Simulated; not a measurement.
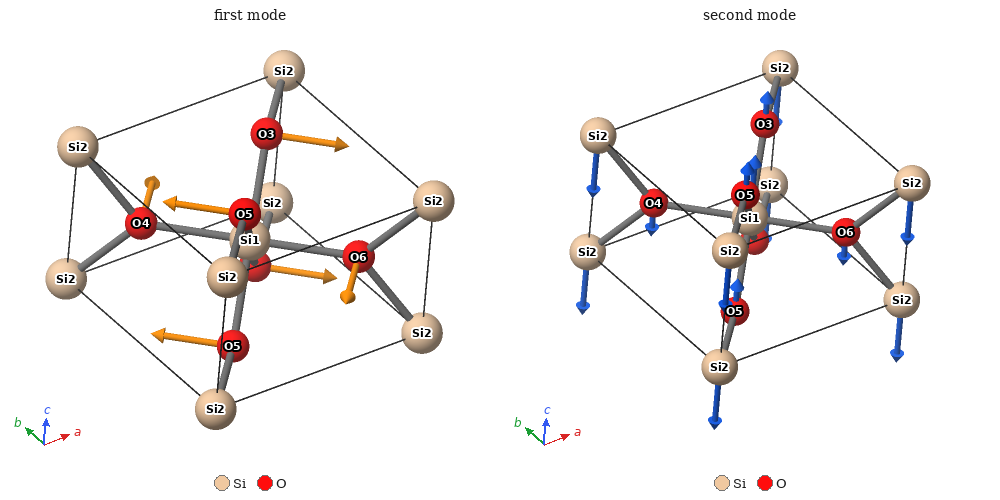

The system is SiO₂ (P4_2/mnm, No. 136; 6 atoms in the cell); the picture shows the reference structure; its two panels give the patterns of the first and the second mode as arrows. 
- The energy is mapped over two normal modes frozen in (zone-centre modes of the 6-atom cell of this scan).
- First axis: amplitude of mode 4 (219 cm⁻¹), largest displacement. Second axis: amplitude of mode 5 (384 cm⁻¹), largest displacement.
- Nothing is relaxed (the cell and all other modes fixed).
- The scan uses an 11 × 11 grid; 36 points were computed and 85 follow by symmetry.
- Points are written as (first, second).
- Energies: eV per cell, counted from the lowest grid point.
- Theory: DFT LDA, scalar-relativistic, plane waves, PAW. Settings: cutoff 520 eV, k-mesh 6×6×8 in the order of the run's cell vectors, gaussian smearing 0.05 eV, no spin polarisation.

Its coordinates:

```xyz
6
Lattice="4.1552 0.0000 0.0000 0.0000 4.1552 0.0000 0.0000 0.0000 2.6613" Properties=species:S:1:pos:R:3 pbc="T T T"
Si    2.0776    2.0776    1.3307
Si    0.0000    0.0000    0.0000
O     2.8854    2.8854    0.0000
O     0.8079    3.3473    1.3307
O     1.2697    1.2697    0.0000
O     3.3473    0.8079    1.3307
```

The input of one point:

```yaml
crystal:
  lattice:
    - [4.1551517022, 0.0, 0.0]
    - [0.0, 4.1551517022, 0.0]
    - [0.0, 0.0, 2.6613102772]
  atoms:
    - { symbol: Si, position: [0.5, 0.5, 0.5] }
    - { symbol: Si, position: [0.0, 0.0, 0.0] }
    - { symbol: O, position: [0.6944252994, 0.6944252994, 0.0] }
    - { symbol: O, position: [0.1944252994, 0.8055747006, 0.5] }
    - { symbol: O, position: [0.3055747006, 0.3055747006, 0.0] }
    - { symbol: O, position: [0.8055747006, 0.1944252994, 0.5] }
basis:
  ecutwfc: 520.0
kpoints:
  mp_grid: { grid: [6, 6, 8] }
hamiltonian:
  xc: lda
  pseudopotentials: { kind: paw, paw: { folder: soft_1 } }
scf:
  occupations: { method: gaussian, width: 0.05 }
output:
  forces: true
  stress: true
  eigenvalues: true
```

Range: amplitude of mode 4 (219 cm⁻¹), largest displacement from −0.283 to 0.283 Å; amplitude of mode 5 (384 cm⁻¹), largest displacement from −0.069 to 0.069 Å.

Predict the map.

The lowest grid point is at (0.000 Å, 0.000 Å). No other kind of well shows on this grid. The highest grid point, (−0.283 Å, −0.069 Å), lies 0.70 eV above the lowest. The gap on the k-mesh is 5.8 eV at the lowest point and runs from 5.7 to 6.0 eV over the map.

```tsv
second ↓, first →	−0.283	−0.226	−0.170	−0.113	−0.057	0.000	0.057	0.113	0.170	0.226	0.283
0.069	0.70	0.44	0.27	0.16	0.11	0.09	0.11	0.16	0.27	0.44	0.70
0.055	0.67	0.41	0.24	0.13	0.08	0.06	0.08	0.13	0.24	0.41	0.67
0.041	0.65	0.39	0.22	0.11	0.05	0.03	0.05	0.11	0.22	0.39	0.65
0.028	0.63	0.37	0.20	0.09	0.03	0.01	0.03	0.09	0.20	0.37	0.63
0.014	0.62	0.36	0.19	0.08	0.02	0.00	0.02	0.08	0.19	0.36	0.62
0.000	0.62	0.36	0.18	0.08	0.02	0.00	0.02	0.08	0.18	0.36	0.62
−0.014	0.62	0.36	0.19	0.08	0.02	0.00	0.02	0.08	0.19	0.36	0.62
−0.028	0.63	0.37	0.20	0.09	0.03	0.01	0.03	0.09	0.20	0.37	0.63
−0.041	0.65	0.39	0.22	0.11	0.05	0.03	0.05	0.11	0.22	0.39	0.65
−0.055	0.67	0.41	0.24	0.13	0.08	0.06	0.08	0.13	0.24	0.41	0.67
−0.069	0.70	0.44	0.27	0.16	0.11	0.09	0.11	0.16	0.27	0.44	0.70
```

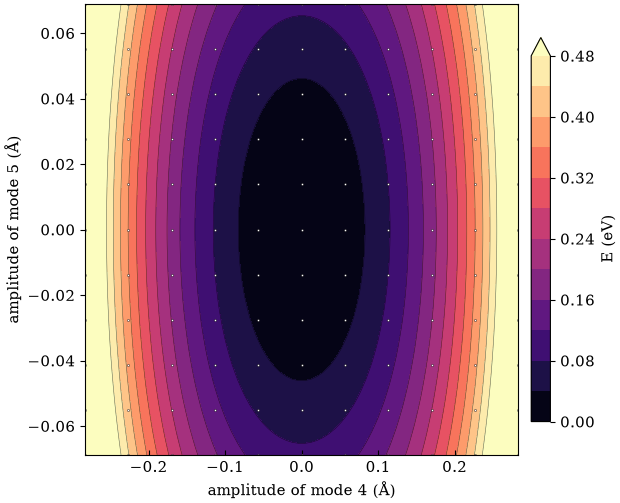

Drawn: filled contours, dots at the grid points, one colour for all values above the top of the scale. Between grid points the surface is interpolated.

Each point was launched as `dft run input.yaml --threads 2 --pin off --max-ram 4096MiB --backend cpu --events-out ev --progress --plain --runs-dir out`. Time for the 36 points that were run: 5.2 min on 2 threads of Arm Neoverse N1 (shared host).
